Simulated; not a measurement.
Input structure:

```
W Se
1.0
     3.13391    0.00000    0.00000
    -1.56696    2.71405    0.00000
     0.00000    0.00000   12.04451
W Se
2 4
Direct
  0.66667 0.33333 0.25000
  0.33333 0.66667 0.75000
  0.33333 0.66667 0.39148
  0.66667 0.33333 0.89148
  0.33333 0.66667 0.10852
  0.66667 0.33333 0.60852
```

> What crystal do these data define?

The material is WSe$_{2}$. The symmetry is that of P6_3/mmc (No. 194), on a primitive hexagonal lattice. It belongs to the family called 2H molybdenite (MoS₂) type. The cell comprises 2 formula units: 2 W, 4 Se. The polyhedra are WSe6 trigonal prisms; they share edges. W is linked to six Se in a trigonal prismatic arrangement at 2.49 Å. Se bonds to three W in a trigonal pyramidal arrangement at 2.49 Å. Some metal-metal contacts may not be counted. The contacts within bonding distance build WSe2 layers parallel to (001).

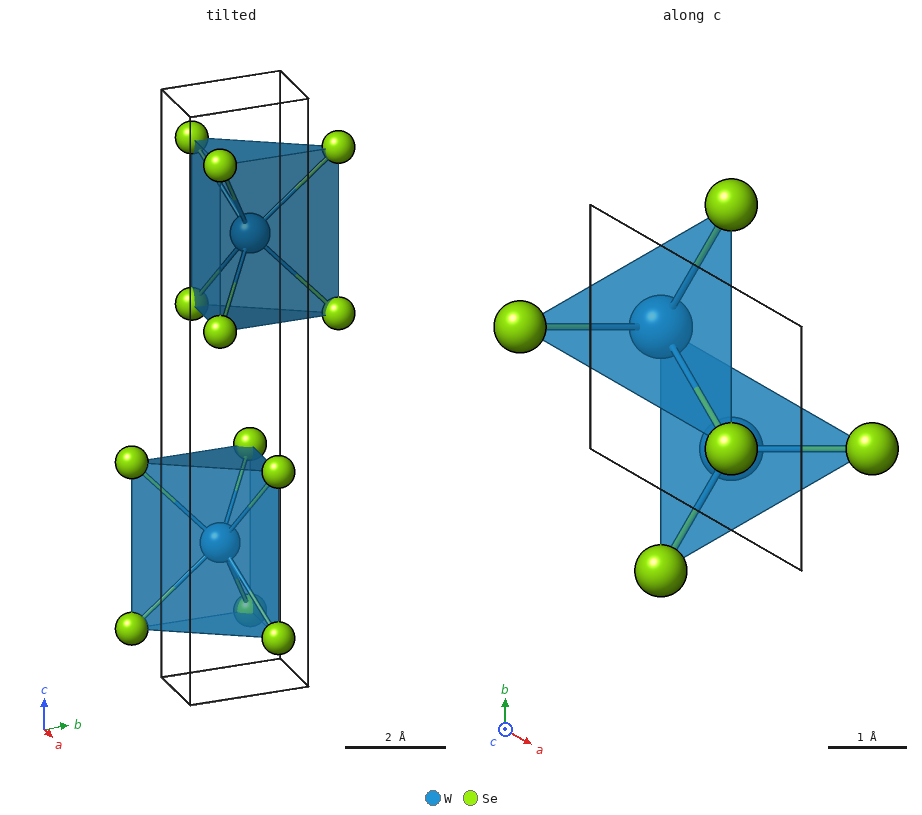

Polyhedral model, viewed slightly off an axis and along the c axis. Lines trace the edges of the conventional unit cell. Some neighbours outside the box are added.

The initial geometry was a structure listed in the Materials Project. Later steps of the study changed the cell or its atoms. The atoms were relaxed in a fixed cell with the program, DFT PBEsol+D3(BJ), scalar-relativistic, plane waves, PAW.

At this level of theory the run's own cell isn't at rest (compressed, at 9 GPa), so its distances can differ from those at equilibrium, the more so the softer the solid.

Timing: a run of the PBEsol+D3(BJ) relaxation behind this (6 atoms in its input) took 45 s of wall time on one thread of Intel Xeon 6975P-C (Granite Rapids), with a peak memory of 0.63 GiB. Command: `dft run input.yaml --threads 1 --pin off --max-ram 2560MiB --backend cpu --events-out ev --progress --plain --runs-dir out`. The host was shared, and the program was a development build.
